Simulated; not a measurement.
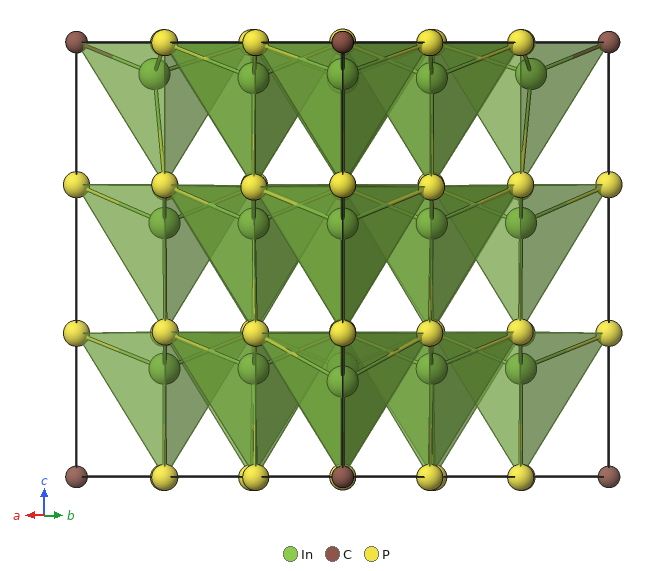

A polyhedral rendering, viewed along [110]. Lines trace the edges of the simulation cell.

Edges and angles: a = 12.64 Å, b = 12.64 Å, c = 12.64 Å, α = 60.00°, β = 60.00°, γ = 60.00°.

Sticks mark C–In up to 2.83 Å, In–P up to 3.24 Å (cut-off distances).

The composition is In27P26C.

Q: How many neighbours does P have, and of what kind?

A: Four In in a tetrahedral arrangement at about 2.6 Å.

Q: Is the bonded network molecular, chain-like, layered or three-dimensional?

A: The bonds build a three-dimensional framework.

It derives from a structure listed in the Materials Project, repeated into a supercell with a point defect put in. The atoms were relaxed in a fixed cell with DFT PBE, scalar-relativistic, plane waves, PAW.

Cost: the PBE relaxation behind this (54 atoms in its input) needed 8.5 min on 8 threads of Intel Xeon Platinum 8488C (Sapphire Rapids), with a peak memory of 16 GiB. The host was shared, and the program was a development build.
